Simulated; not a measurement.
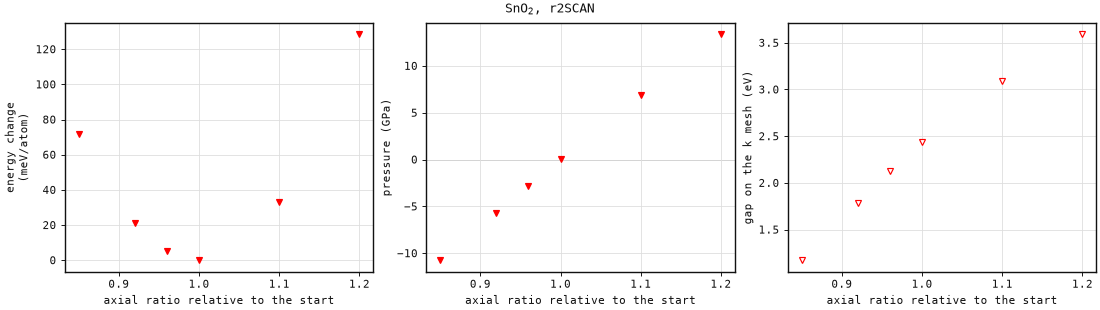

The picture above shows the energy change, pressure and gap on the k mesh against relative axial ratio for SnO₂, space group R-3m (No. 166).

The given structure:
```
CELL_PARAMETERS angstrom
1.60482 0.92654 4.35495
-1.60482 0.92654 4.35495
0.00000 -1.85309 4.35495
ATOMIC_POSITIONS crystal
Sn 0.50000 0.50000 0.50000
O 0.24125 0.24125 0.24125
O 0.75875 0.75875 0.75875
```

How it was computed, with an electronic-structure code: deformation of a crystal at fixed volume, lengths along the axis scaled against those across it, fractional coordinates fixed, by plane-wave density functional theory with PAW datasets, free energies less that of the undisturbed cell, pressure positive in compression; scalar-relativistic. Level: r2SCAN, no spin polarisation.

```csv
setting,value
wave cutoff,500 eV
k mesh,12×12×12
occupations,Gaussian
smearing width,0.05 eV
k shift,"(0, 0, 0) (mesh steps)"
start,relaxed
path,axial
axis direction,"(0, 0, 1) (Cartesian unit vector)"
```

### Where does the curve of the energy change have its lowest point?

The lowest computed point is at relative axial ratio 1.00 (0 meV/atom).

### How does the pressure vary with relative axial ratio?

It rises from −10.7 GPa at relative axial ratio 0.85 to 13.3 GPa at 1.20, and changes sign near 1.00.

### What happens to the gap?

It stays open and runs from 1.172 eV at relative axial ratio 0.85 to 3.589 eV at 1.20.

Limits of the calculation: the atomic fractions, and in a volume scan the shape, are frozen while scaling, which makes layered, chain and framework solids too stiff.

Timing: 6 of the runs behind this (r2SCAN single point; inputs of 3 atoms) needed 14 to 19 s of wall time each (median 16 s), on one thread of Arm Neoverse V1. Launch command: `dft run input.yaml --threads 1 --pin off --max-ram 2560MiB --backend cpu --events-out ev --progress --plain --runs-dir out`. The hosts were shared, so the times are rough. The program was a development build.
